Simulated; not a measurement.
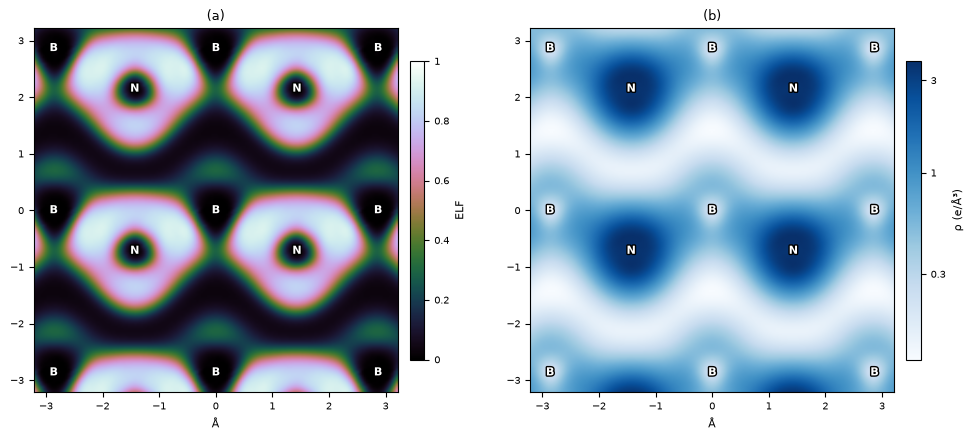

BN. (a) ELF; (b) valence electron density on the (100) plane of the conventional cell.

Space group I-4m2; a cell that goes back to a database of computed crystals (as listed there, or changed since), not necessarily the ambient phase; computed pressure about −4 GPa in this cell.

Computed with DFT r2SCAN, scalar-relativistic, plane waves, PAW.

Core electrons are frozen (PAW), and the valence fields are smoothed inside the atomic spheres.

> Describe what can be read from this map.

- The section cuts through B and N sites.
- B–N (1.60 Å): ρ is about 1.3 e/Å³ halfway; the ELF peaks at about 0.90 between the atoms; a shared but strongly polarised pair.
- Between the atoms the lowest density in this plane is 0.11 e/Å³.

Timing: the r2SCAN single point behind this (2 atoms in its input) took 2.5 s of wall time on one thread of Intel Xeon 6975P-C (Granite Rapids), with a peak memory of 0.4 GiB. The host was shared, so the time is rough. The program was a development build.
